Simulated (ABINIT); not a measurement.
# Run report: SiO₂, single-point calculation (part 2 of 2)

SiO₂ (P1, 9 atoms in the cell); Kohn-Sham DFT of a periodic cell, PBE, JTH PAW PBE v2.0, no spin polarisation (ABINIT 10.8.3); cutoff 625.86 eV, 5×5×5 k-mesh, fermi-dirac of 0.05 eV. The structure derives from a Materials Project entry.

Geometry of the input (Å; fractional positions):
```
3.9756  2.2953  2.6165
-3.9756  2.2953  2.6165
0.0000  -4.5906  2.6165
Si 0.2981  0.5110  0.7172
Si 0.5020  0.7228  0.2819
Si 0.7250  0.2820  0.5060
O  0.3288  0.6644  -0.0023
O  0.6569  -0.0058  0.3174
O  0.0032  0.3368  0.6623
O  0.6933  0.4974  0.3190
O  0.4937  0.3111  0.6928
O  0.3165  0.6912  0.5048
```

Log, continued
```
--- !ResultsGS
iteration_state: {dtset: 1, }
comment   : Summary of ground state results
lattice_vectors:
- [  7.5127425,   4.3374839,   4.9445489, ]
- [ -7.5127425,   4.3374839,   4.9445489, ]
- [  0.0000000,  -8.6749678,   4.9445489, ]
lattice_lengths: [   9.98517,    9.98517,    9.98517, ]
lattice_angles: [ 97.596,  97.596,  97.596, ] # degrees, (23, 13, 12)
lattice_volume:   9.6675026E+02
convergence: {deltae: -1.670E-09, res2:  6.812E-10, residm:  5.660E-05, diffor: null, }
etotal    :  -1.09297283E+02
entropy   :   0.00000000E+00
fermie    :   1.34165414E-01
cartesian_stress_tensor: # hartree/bohr^3
- [ -9.20511965E-05,   8.88716906E-05,   1.10491649E-05, ]
- [  8.88716906E-05,  -1.70024746E-04,  -2.38581661E-05, ]
- [  1.10491649E-05,  -2.38581661E-05,  -1.66461748E-04, ]
pressure_GPa:   4.2027E+00
xred      :
- [  2.9809E-01,   5.1104E-01,   7.1716E-01, Si]
- [  5.0200E-01,   7.2280E-01,   2.8192E-01, Si]
- [  7.2500E-01,   2.8199E-01,   5.0598E-01, Si]
- [  3.2883E-01,   6.6441E-01,  -2.2880E-03,  O]
- [  6.5689E-01,  -5.8240E-03,   3.1737E-01,  O]
- [  3.1640E-03,   3.3678E-01,   6.6226E-01,  O]
- [  6.9334E-01,   4.9740E-01,   3.1900E-01,  O]
- [  4.9368E-01,   3.1114E-01,   6.9276E-01,  O]
- [  3.1652E-01,   6.9124E-01,   5.0483E-01,  O]
cartesian_forces: # hartree/bohr
- [ -9.05868499E-03,  -3.11205389E-02,  -4.45107348E-02, ]
- [  4.16237678E-02,  -4.21332426E-02,  -4.77026075E-02, ]
- [ -2.84487025E-02,  -8.34792429E-03,  -3.62047895E-02, ]
- [ -7.27149537E-03,  -1.72797767E-02,   2.66399864E-02, ]
- [ -2.71338717E-02,   2.62562323E-02,   7.27024164E-02, ]
- [  2.26578316E-02,   8.41043130E-04,   2.88941235E-02, ]
- [ -2.53351161E-02,   1.92651279E-02,  -2.97085007E-03, ]
- [  5.32269790E-02,   1.50710212E-02,   2.14769084E-03, ]
- [ -2.02607077E-02,   3.74480580E-02,   1.00476460E-03, ]
force_length_stats: {min:   3.19662198E-02, max:   8.19223906E-02, mean:   5.10052618E-02, }
...

 Integrated electronic density in atomic spheres:
 ------------------------------------------------
 Atom  Sphere_radius  Integrated_density
    1        1.90945          2.09551915
    2        1.90945          2.01775708
    3        1.90945          1.94054033
    4        1.41465          4.76189600
    5        1.41465          4.76454145
    6        1.41465          4.73909093
    7        1.41465          4.71692486
    8        1.41465          4.72692332
    9        1.41465          4.74598240

================================================================================

 ----iterations are completed or convergence reached----

 Mean square residual over all n,k,spin=   58.387E-09; max=  56.603E-06
 reduced coordinates (array xred) for    9 atoms
       0.298089000000      0.511038000000      0.717163000000
       0.501995000000      0.722796000000      0.281917000000
       0.724998000000      0.281990000000      0.505981000000
       0.328828000000      0.664412000000     -0.002288000000
       0.656885000000     -0.005824000000      0.317369000000
       0.003164000000      0.336777000000      0.662263000000
       0.693337000000      0.497398000000      0.319004000000
       0.493680000000      0.311136000000      0.692762000000
       0.316521000000      0.691243000000      0.504829000000
 rms dE/dt=  3.0106E-01; max dE/dt=  7.3120E-01; dE/dt below (all hartree)
    1       0.423133323906      0.286883935068     -0.049798775402
    2       0.105918904701      0.731197944747     -0.129551253514
    3       0.428960529992      0.001366726349      0.106683769904
    4      -0.002135672719     -0.111531670951     -0.281538827114
    5      -0.269509427582     -0.677347262139     -0.131623289845
    6      -0.316731452468      0.023575199083     -0.135486990937
    7       0.121470951265     -0.259339707054      0.181899269337
    8      -0.475862840646      0.323760073963      0.120206653286
    9      -0.015177559496     -0.319742771117      0.319977981125

 cartesian coordinates (angstrom) at end:
    1     -0.84659410175937    -1.43501777575108     3.99360277388209
    2     -0.87781029383829     1.51709302799125     3.94236563708753
    3      1.76121024204018    -0.01141681035412     3.95874781017867
    4     -1.33413838545763     2.29028468844134     2.59286810238159
    5      2.63464740657552     0.03746614302580     2.53393833040289
    6     -1.32630253286115    -2.25991560565176     2.62230943948773
    7      0.77896962044729     1.26867296674749     3.95029637764643
    8      0.72571683225356    -1.33289768940906     3.91847660333540
    9     -1.48973432605683    -0.00434729368933     3.95776399016873

 cartesian forces (hartree/bohr) at end:
    1     -0.00905868498732    -0.03112053893819    -0.04451073475710
    2      0.04162376778409    -0.04213324257286    -0.04770260750316
    3     -0.02844870246215    -0.00834792428623    -0.03620478946200
    4     -0.00727149537037    -0.01727977666325     0.02663998641178
    5     -0.02713387174520     0.02625623226498     0.07270241640139
    6      0.02265783155209     0.00084104312990     0.02889412353674
    7     -0.02533511607000     0.01926512786913    -0.00297085006538
    8      0.05322697897546     0.01507102116576     0.00214769083735
    9     -0.02026070767660     0.03744805803075     0.00100476460038
 frms,max,avg= 3.1047629E-02 7.2702416E-02  -9.201E-06  1.130E-05  2.564E-06 h/b

 cartesian forces (eV/Angstrom) at end:
    1     -0.46581631098061    -1.60028245426436    -2.28883400765242
    2      2.14038019706370    -2.16657844404708    -2.45296670348744
    3     -1.46289109861445    -0.42926752622503    -1.86172512794388
    4     -0.37391532584230    -0.88856184215627     1.36988317976380
    5     -1.39527978472182     1.35014974811963     3.73850856441946
    6      1.16511254372875     0.04324817660579     1.48579557118294
    7     -1.30278404895578     0.99065270589843    -0.15276725262776
    8      2.73704130629320     0.77498306784834     0.11043870323156
    9     -1.04184747797068     1.92565656822055     0.05166707311373
 frms,max,avg= 1.5965333E+00 3.7385086E+00  -4.732E-04  5.813E-04  1.318E-04 e/A
 length scales=  1.000000000000  1.000000000000  1.000000000000 bohr
              =  0.529177210544  0.529177210544  0.529177210544 angstroms
 Fermi (or HOMO) energy (eV) =   3.65083   Average Vxc (eV)=  -7.80735
 Eigenvalues (   eV  ) for nkpt=  63  k points:
 kpt#   1, nband= 30, wtk=  0.00800, kpt=  0.0000  0.0000  0.0000 (reduced coord)
 -20.25735  -18.83643  -18.66620  -18.33254  -18.00669  -17.83831   -9.20344   -9.03964
  -6.47487   -5.93887   -5.69715   -5.30992   -4.41257   -3.48446   -3.40442   -2.75826
  -2.67039   -2.63946   -2.49000   -1.62116   -1.41781   -1.23673   -1.07045   -0.87674
   4.81345    8.17817    8.42656    8.68163    8.76795    9.31609
 prteigrs : prtvol=0 or 1, do not print more k-points.

--- !EnergyTerms
iteration_state     : {dtset: 1, }
comment             : Components of total free energy in Hartree
kinetic             :  5.18579410103116E+01
hartree             :  5.38570366846916E+01
xc                  : -2.52913328322745E+01
Ewald energy        : -5.09334946086968E+01
psp_core            :  2.07283692833767E+00
local_psp           : -1.52738275204407E+02
PAW spherical_terms :  1.18780081945366E+01
internal            : -1.09297279827500E+02
'-kT*entropy'       : -5.30034286950911E-14
total_energy        : -1.09297279827501E+02
total_energy_eV     : -2.97413049702118E+03
...

--- !EnergyTermsDC
iteration_state     : {dtset: 1, }
comment             : '"Double-counting" decomposition of free energy'
band_energy         : -1.34130149035289E+01
Ewald energy        : -5.09334946086968E+01
psp_core            :  2.07283692833767E+00
xc_dc               : -5.04869493674051E+01
PAW spherical_terms :  3.46333939576362E+00
internal            : -1.09297282555530E+02
'-kT*entropy'       : -5.30034286950911E-14
total_energy_dc     : -1.09297282555530E+02
total_energy_dc_eV  : -2.97413057125464E+03
...

--- !EnergyTermsWithPAWCore
iteration_state     : {dtset: 1, }
comment             : 'Components of total free energy, including PAW core contributions'
Total energy        : -1.32211739371620E+03
Total energy DC     : -1.32211739644423E+03
Total energy (eV)   : -3.59766470629414E+04
Total energy DC (eV): -3.59766471371748E+04
...

 Cartesian components of stress tensor (hartree/bohr^3)
  sigma(1 1)= -9.20511965E-05  sigma(3 2)= -2.38581661E-05
  sigma(2 2)= -1.70024746E-04  sigma(3 1)=  1.10491649E-05
  sigma(3 3)= -1.66461748E-04  sigma(2 1)=  8.88716906E-05

-Cartesian components of stress tensor (GPa)         [Pressure=  4.2027E+00 GPa]
- sigma(1 1)= -2.70823970E+00  sigma(3 2)= -7.01931481E-01
- sigma(2 2)= -5.00230074E+00  sigma(3 1)=  3.25077655E-01
- sigma(3 3)= -4.89747371E+00  sigma(2 1)=  2.61469541E+00

== END DATASET(S) ==============================================================
================================================================================

 -outvars: echo values of variables after computation  --------
            acell      1.0000000000E+00  1.0000000000E+00  1.0000000000E+00 Bohr
           etotal     -1.0929728256E+02
            fcart     -9.0586849873E-03 -3.1120538938E-02 -4.4510734757E-02
                       4.1623767784E-02 -4.2133242573E-02 -4.7702607503E-02
                      -2.8448702462E-02 -8.3479242862E-03 -3.6204789462E-02
                      -7.2714953704E-03 -1.7279776663E-02  2.6639986412E-02
                      -2.7133871745E-02  2.6256232265E-02  7.2702416401E-02
                       2.2657831552E-02  8.4104312990E-04  2.8894123537E-02
                      -2.5335116070E-02  1.9265127869E-02 -2.9708500654E-03
                       5.3226978975E-02  1.5071021166E-02  2.1476908374E-03
                      -2.0260707677E-02  3.7448058031E-02  1.0047646004E-03
            rprim      7.5127424507E+00  4.3374838763E+00  4.9445488723E+00
                      -7.5127424507E+00  4.3374838763E+00  4.9445488723E+00
                       0.0000000000E+00 -8.6749677526E+00  4.9445488723E+00
           strten     -9.2051196486E-05 -1.7002474642E-04 -1.6646174781E-04
                      -2.3858166112E-05  1.1049164897E-05  8.8871690588E-05
           xangst     -8.4659410176E-01 -1.4350177758E+00  3.9936027739E+00
                      -8.7781029384E-01  1.5170930280E+00  3.9423656371E+00
                       1.7612102420E+00 -1.1416810354E-02  3.9587478102E+00
                      -1.3341383855E+00  2.2902846884E+00  2.5928681024E+00
                       2.6346474066E+00  3.7466143026E-02  2.5339383304E+00
                      -1.3263025329E+00 -2.2599156057E+00  2.6223094395E+00
                       7.7896962045E-01  1.2686729667E+00  3.9502963776E+00
                       7.2571683225E-01 -1.3328976894E+00  3.9184766033E+00
                      -1.4897343261E+00 -4.3472936893E-03  3.9577639902E+00
             xred      2.9808900000E-01  5.1103800000E-01  7.1716300000E-01
                       5.0199500000E-01  7.2279600000E-01  2.8191700000E-01
                       7.2499800000E-01  2.8199000000E-01  5.0598100000E-01
                       3.2882800000E-01  6.6441200000E-01 -2.2880000000E-03
                       6.5688500000E-01 -5.8240000000E-03  3.1736900000E-01
                       3.1640000000E-03  3.3677700000E-01  6.6226300000E-01
                       6.9333700000E-01  4.9739800000E-01  3.1900400000E-01
                       4.9368000000E-01  3.1113600000E-01  6.9276200000E-01
                       3.1652100000E-01  6.9124300000E-01  5.0482900000E-01
 Calculation completed.
```

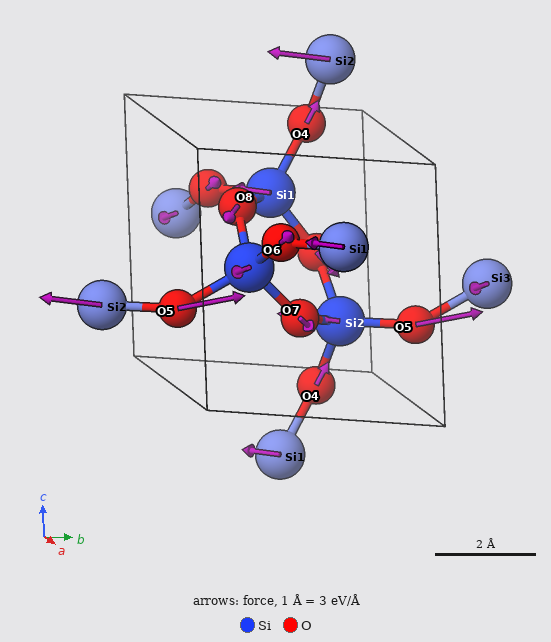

Fig. 1: Forces on the atoms as pink arrows (ball-and-stick view of the cell of the calculation, seen slightly off an axis; neighbours outside the cell are drawn fainter; atoms are numbered from 1 in the order of the input). The largest act on O5 (4.21 eV/Å); Si2 (3.91 eV/Å); O8 (2.85 eV/Å); Si1 (2.83 eV/Å), among others. The geometry is not a stationary point of this energy.

Summary

- outcome: converged
- space group (tolerance 0.01 Å): P1 (1)
- electrons treated: 48
- free energy: −2974.1306 eV
- Fermi energy: 3.651 eV
- gap on the k-point mesh: 5.63 eV
- pressure: 4.20 GPa
- largest force (length of the vector): 4.213 eV/Å

Hardware used: 4 MPI ranks of Arm Neoverse V1. The host was shared with other jobs.
